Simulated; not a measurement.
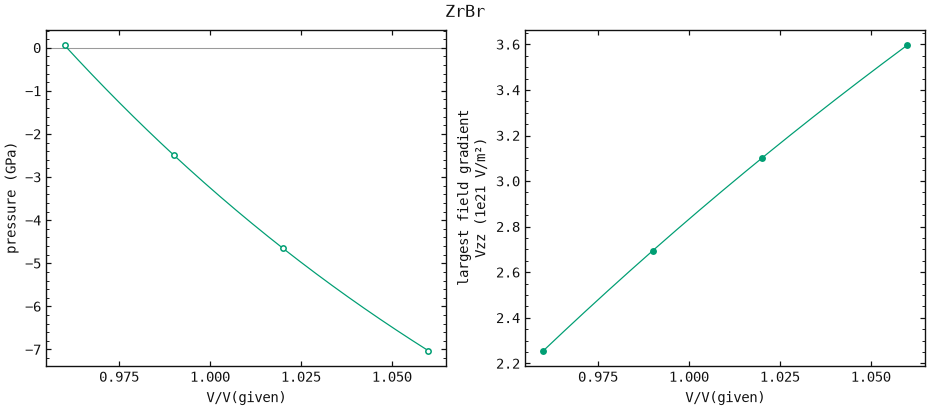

Figure. Pressure and largest field gradient Vzz against V/V(given) for ZrBr, space group R-3m (No. 166).

V(given) is 24.86 Å³/atom.

The pressure falls from 0.058 GPa at V/V(given) 0.96 to −7.027 GPa at 1.06. The largest field gradient Vzz rises from 2.256 1e21 V/m² at V/V(given) 0.96 to 3.596 1e21 V/m² at 1.06.

Method: periodic Kohn-Sham DFT of a crystal at fixed atoms, scaled to the stated factor times the given cell; pressure positive in compression. Level: LDA.

method frozen-core PAW; relativity scalar; k mesh 10×10×10; occupations Fermi–Dirac; smearing width 0.02 eV; wave cutoff 420 eV; PAW set soft_2.

Cell as given: a = 9.573 Å, b = 9.573 Å, c = 9.573 Å, α = 21.09°, β = 21.09°, γ = 21.09°; 4 atoms.

Note: PAW files made with PBE; no gap: field gradients move with the k mesh; the atomic fractions, and in a volume scan the shape, are frozen while scaling, which makes layered, chain and framework solids too stiff.

Run times: 4 timed runs behind this (inputs of 4 atoms) needed 16 to 24 s of wall time each, on one thread of Arm Neoverse V1. Launch command: `dft run input.yaml --threads 1 --pin off --max-ram 4096MiB --backend cpu --events-out ev --progress --plain --runs-dir out`. The hosts were shared, and the program was a development build.
